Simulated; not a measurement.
The coordinates of a crystal:

```
CELL_PARAMETERS angstrom
3.97175 0.00000 0.00000
0.00000 3.97175 0.00000
0.00000 0.00000 5.89775
ATOMIC_POSITIONS crystal
Ge 0.00000 0.00000 0.00000
Se 0.50000 0.50000 0.00000
Ge 0.50000 0.50000 0.50000
Se 0.00000 0.00000 0.50000
```

Q: Give a crystallographic description of this input.

A: Its composition is GeSe. Space group: I4/mmm (No. 139). Lattice: body-centred tetragonal. One cell contains 2 Ge, 2 Se, 4 atoms in all. The polyhedra are GeSe6 octahedra; they share corners and edges. Each Ge has six Se in an octahedral arrangement at 2.81 to 2.95 Å. Around each Se lie six Ge in an octahedral arrangement at 2.81 to 2.95 Å. The bonds build a three-dimensional framework.

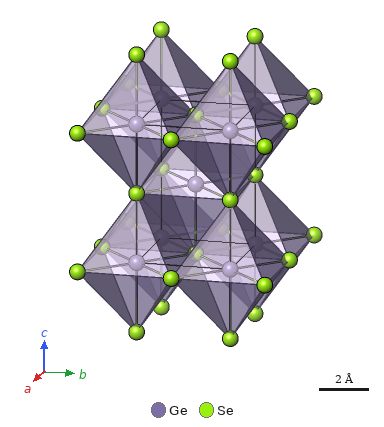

The image is a polyhedral drawing of a crystal, viewed slightly off an axis. Atoms at the boundary of the conventional unit cell (the box) are drawn once for each face, edge or corner they touch. Some atoms of the next cells are drawn as well.

The initial geometry was a structure listed in the Materials Project. The cell was then strained or its atoms displaced on purpose. A calculation with the program used it as input.

Run time: the r2SCAN single point behind this (2 atoms in its input) took 32 s on one thread (processor not recorded). Command: `dft run input.yaml --threads 1 --pin off --max-ram 1228MiB --backend cpu --events-out ev --progress --plain --runs-dir out`. The program was a development build.
